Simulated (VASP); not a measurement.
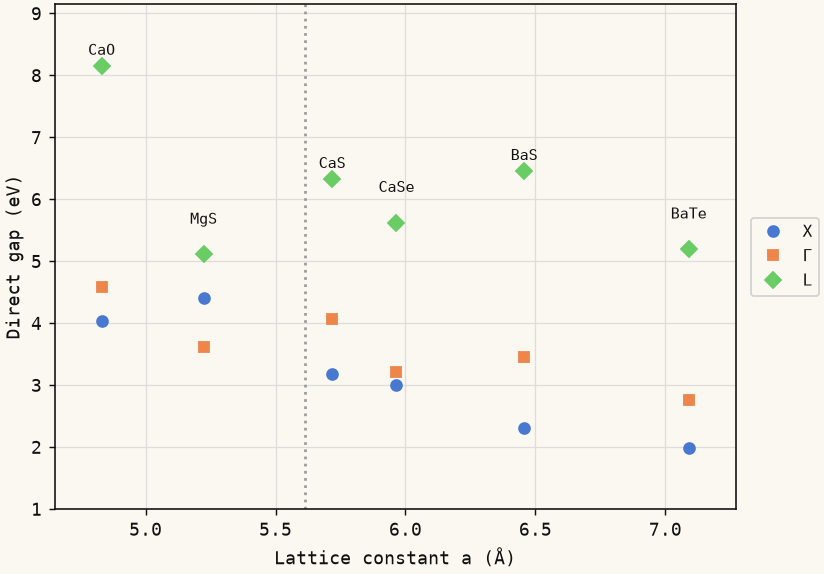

Direct gap at each named k point, for seven rocksalt crystals against the lattice constant, each in the cell that this method relaxed. All by VASP with PBE, without spin-orbit coupling, no moments; potentials: VASP PAW PBE potentials, release 64 (Ca_pv, O) (CaO); VASP PAW PBE potentials, release 64 (Mg, S) (MgS); VASP PAW PBE potentials, release 64 (Ba_sv, O) (BaO); VASP PAW PBE potentials, release 64 (Ca_sv, S) (CaS); VASP PAW PBE potentials, release 64 (Ca_sv, Se) (CaSe); VASP PAW PBE potentials, release 64 (Ba_sv, S) (BaS); VASP PAW PBE potentials, release 64 (Ba_sv, Te) (BaTe).

| compound | a (Å) | k mesh | X (eV) | Γ (eV) | L (eV) | smallest gap found (eV) |
| --- | --- | --- | --- | --- | --- | --- |
| CaO | 4.831 | 12×12×12 | 4.03 | 4.58 | 8.16 | 3.64 |
| MgS | 5.223 | 10×10×10 | 4.41 | 3.62 | 5.11 | 2.75 |
| CaS | 5.718 | 8×8×8 | 3.18 | 4.07 | 6.33 | 2.38 |
| CaSe | 5.965 | 8×8×8 | 2.99 | 3.21 | 5.62 | 2.08 |
| BaS | 6.457 | 8×8×8 | 2.31 | 3.45 | 6.46 | 2.16 |
| BaTe | 7.090 | 8×8×8 | 1.98 | 2.77 | 5.19 | 1.60 |

### BaO (a = 5.614 Å, dotted line) is left out. Estimate its value at Γ.

A straight line through the other values at Γ gives 3.79 eV. The run gives 2.10 eV at X, 3.62 eV at Γ and 6.18 eV at L, so the line is within 0.18 eV, though it misses the compounds that it was fitted to by up to 0.44 eV.

### Does the value at Γ follow the lattice constant?

Loosely: it tends to fall by about 0.7 eV per Å (correlation −0.85). More than one element changes from compound to compound, so size isn't the only cause. The lowest value is 2.77 eV (BaTe) and the highest 4.58 eV (CaO).

LDA, GGA and most meta-GGA functionals understate gaps. The cell was derived from a database entry in an earlier step, so it needn't be the measured one. Spin-orbit coupling is left out, which matters for Ba, Te and Se. In CaO, MgS, CaS, CaSe, BaS and BaTe the smallest gap is indirect or lies off these points.

Timing: 7 timed runs behind this (PBE cell relaxation; inputs of 2 atoms) needed 7.6 to 37 s of wall time each (median 30 s), on one MPI rank of various AMD EPYC and Intel Xeon processors. Launch command: `mpirun -np 1 vasp_std > vasp.out`. The hosts were shared with other jobs.
